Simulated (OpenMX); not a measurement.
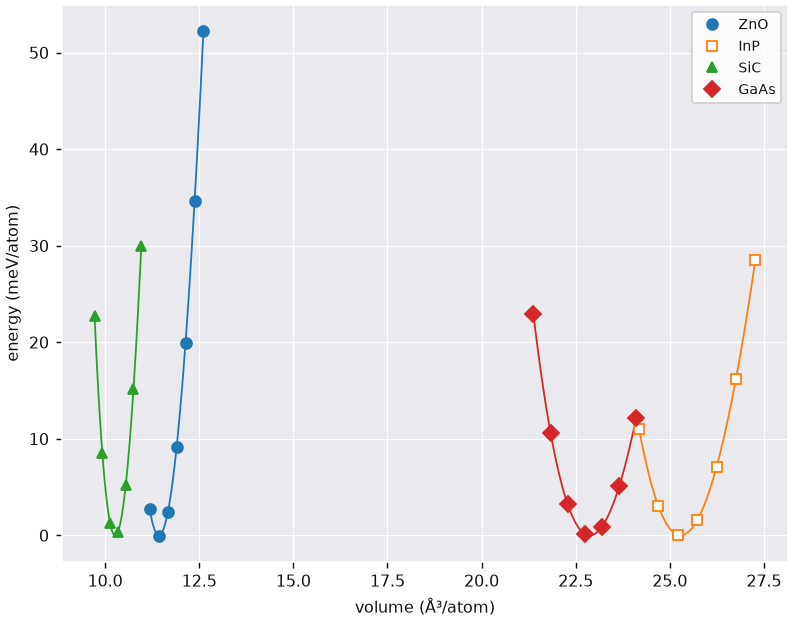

Calculation (OpenMX 3.8.5): DFT in numerical atomic orbitals with pseudopotentials, no spin polarisation; energies at scaled volumes of the given cell, shape and fractions fixed, counted from the fit's minimum, third-order Birch-Murnaghan fit. Level: LDA.

occupations Fermi–Dirac; smearing width 0.05 eV; potentials OpenMX 2013 LDA set.

Caption: Energy against volume, with one curve for each compound, for GaAs, InP, SiC and ZnO (all in space group P6_3mc (No. 186)).

Settings that differ: ZnO: k mesh 9×9×5; InP: k mesh 7×7×5; SiC: k mesh 11×11×5; GaAs: k mesh 9×9×5.

The fitted equilibrium volumes, smallest first, are SiC 10.268, ZnO 11.429, GaAs 22.873, InP 25.286 Å³/atom. The fitted bulk moduli, smallest first, are GaAs 65.4, InP 67.5, ZnO 162.3, SiC 228.0 GPa.

Limits of the calculation: few d functions beyond semicore (InP, GaAs); shape and atomic fractions are frozen while scaling, which makes layered, chain and framework solids too stiff.

Time and hardware: 28 of the runs behind this (LDA single point; inputs of 4 atoms) took 81 s to 2.7 min of wall time each (median 1.9 min), on one thread of various AMD EPYC and Arm Neoverse processors. Launch command of the longest: `openmx GaAs.dat -nt 1 > GaAs.std`. The hosts were shared with other jobs, which can slow a run.
